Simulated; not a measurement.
System: EuMn₂As₂, space group P-3m1 (No. 164), 5 atoms in the cell.

```
Eu As Mn
1.0
     4.28700    0.00000    0.00000
    -2.14350    3.71265    0.00000
     0.00000    0.00000    7.22500
Eu As Mn
1 2 2
Direct
  0.00000 0.00000 0.00000
  0.66667 0.33333 0.74000
  0.33333 0.66667 0.26000
  0.66667 0.33333 0.38000
  0.33333 0.66667 0.62000
```

Level of theory: PBE, built-in PAW, non-collinear spin, ferromagnetic start, spin-orbit coupling, 5×5×3 k mesh, 420 eV cutoff, Fermi-Dirac smearing of 0.05 eV.

Predict the main features of the band structure. The path is Γ–M–K–Γ–A–L–H–A|L–M|K–H.

A metal: bands cross the Fermi level along this path. At H the nearest levels lie 0.20 eV below and 0.24 eV above the Fermi level. 3 bands within 1.5 eV of the Fermi level are narrower than 0.3 eV along the path; they lie between −0.6 and −0.2 eV and signal localised states.

Without U or exact exchange the open f shell lies at the Fermi level, which spoils levels, moments and volumes. The magnetic state is the one that this start led to; another may lie lower. The run is magnetic, so time reversal doesn't pair the spinor levels. The k mesh is thin for a metal, so its Fermi level is uncertain. The cell is at −3 GPa in this functional. Bands are joined in order of energy, so crossings between the computed points show as kinks or gaps.

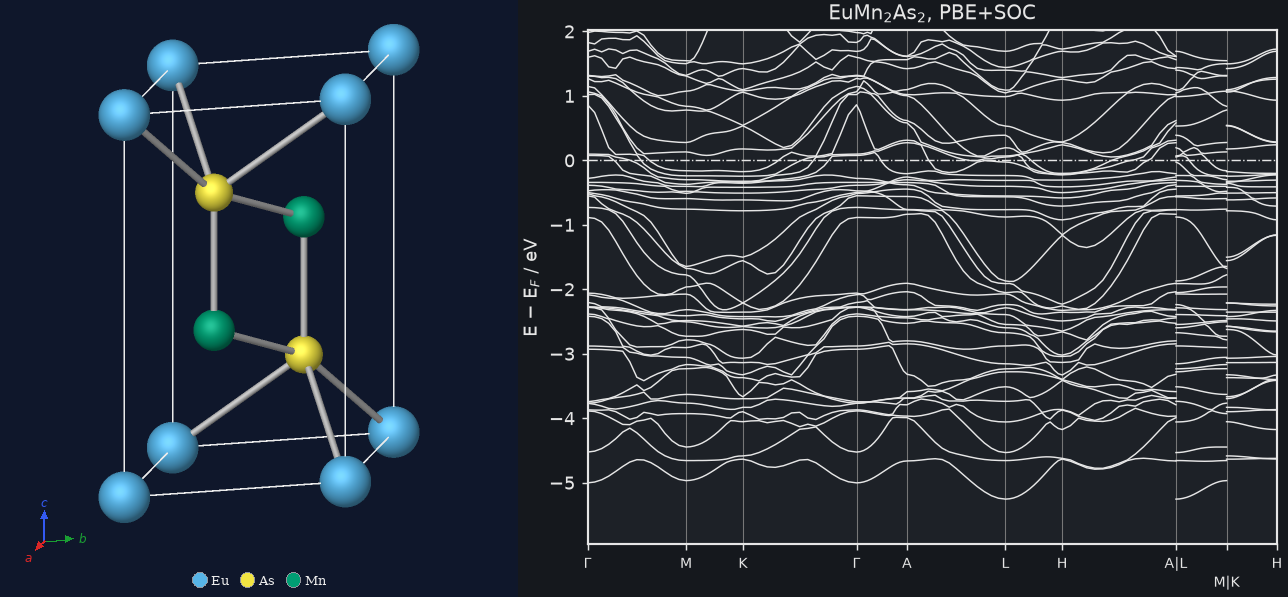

Band structure, beside the structure. Energies are counted from the Fermi level.

Time and hardware: the PBE band structure with spin-orbit coupling behind this (5 atoms in its input) took 5.8 min (wall time) on 2 threads of AMD EPYC 9R45 (Zen 5), with a peak memory of 1.6 GiB. The command was `dft run input.yaml --threads 2 --pin off --max-ram 5632MiB --backend cpu --events-out ev --progress --plain --runs-dir out`. The host was shared, so the time is rough. The program was a development build.
